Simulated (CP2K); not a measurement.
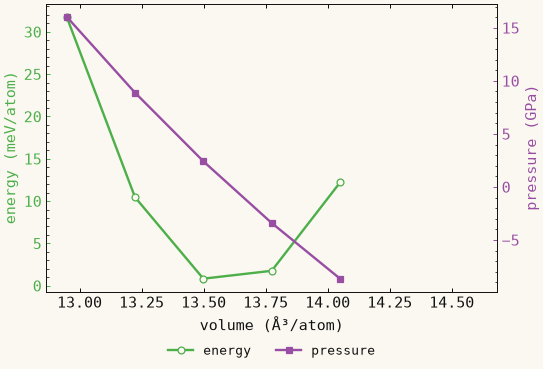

Plotted: energy and pressure against volume for Ta₂C, space group P-3m1 (No. 164).

Starting cell:
```
CELL_PARAMETERS angstrom
3.10590 0.00000 0.00000
-1.55295 2.68979 0.00000
0.00000 0.00000 4.94640
ATOMIC_POSITIONS crystal
Ta 0.66667 0.33333 0.74799
Ta 0.33333 0.66667 0.25201
C 0.00000 0.00000 0.00000
```

How it was computed, with CP2K 2026.2: DFT in Gaussian orbitals with a plane-wave density, no spin polarisation; energies at scaled volumes of the given cell, shape and fractions fixed, counted from the fit's minimum, third-order Birch-Murnaghan fit. Level: PBEsol.

- k mesh: 10×10×6
- occupations: Fermi–Dirac
- smearing width: 0.05 eV
- potentials: GTH PBE with UZH TZVP basis
- density cutoff: 6123 eV
- program settings: ngrids 5, basis sets Ta TZVP-MOLOPT-PBE-GTH-q13, basis sets C TZVP-MOLOPT-PBE-GTH-q4, cutoff ry 450 Ry, rel cutoff ry 60 Ry

The points at volume 14.33 Å³/atom and 14.60 Å³/atom are left out of the plot. What values does the calculation give there?

| volume (Å³/atom) | energy (meV/atom) | pressure (GPa) |
| --- | --- | --- |
| 14.33 | 31.22 | −13.39 |
| 14.60 | 57.98 | −17.65 |

Limits of the calculation: the atomic fractions, and in a volume scan the shape, are frozen while scaling, which makes layered, chain and framework solids too stiff.

Cost: the PBEsol equation of state behind this (3 atoms in its input) needed 16 min of wall time on one thread of Arm Neoverse V2. The host was shared with other jobs, which can slow a run.
